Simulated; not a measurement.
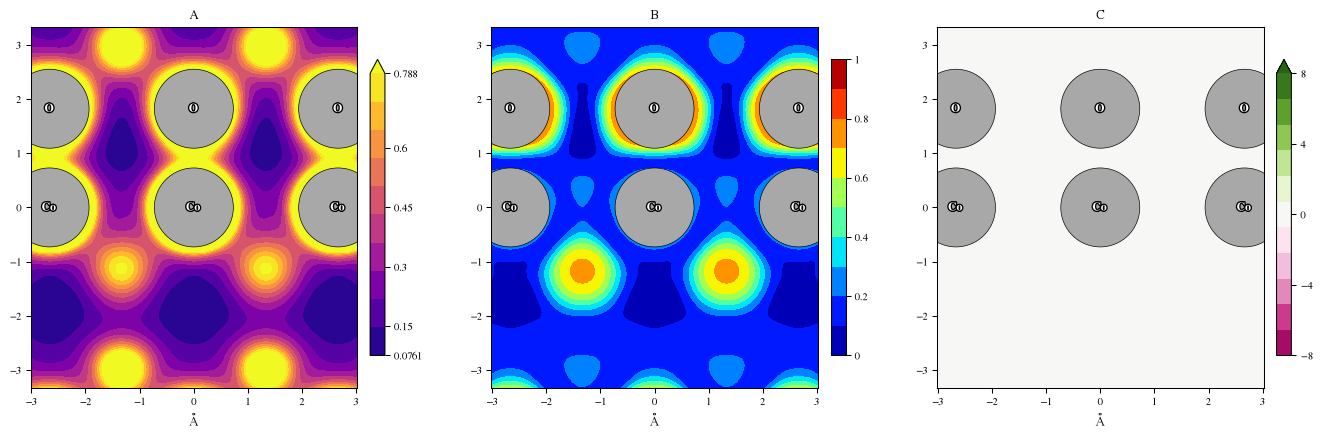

CoO: 3 fields on the (010) plane of the cell of the magnetic structure, with unlabelled colour scales. Grey discs cover the atomic cores.

Space group P6₃mc; a cell that goes back to a database of computed crystals (as listed there, or changed since), not necessarily the ambient phase; computed pressure about 5 GPa in this cell; spin-polarised.

The calculation used DFT PBEsol, scalar-relativistic, plane waves, PAW.

The panels show electron localisation function, spin density and valence pseudo-density in some order. Assign them.

Answer. Panel A: valence pseudo-density. Panel B: electron localisation function. Panel C: spin density (confined to the magnetic sites and close to zero elsewhere). From the grid: Co–O (1.82 Å): ρ is about 0.94 e/Å³ halfway; the ELF peaks at about 0.85 in the valence shell of O, 0.5 Å from its nucleus, and is about 0.20 at the midpoint (no shared electron pair shows on this line).

Timing: the PBEsol cell relaxation behind this (4 atoms in its input) needed 6.7 min on 2 threads of Intel Xeon 6975P-C (Granite Rapids), with a peak memory of 0.85 GiB. The host was shared, and the program was a development build.
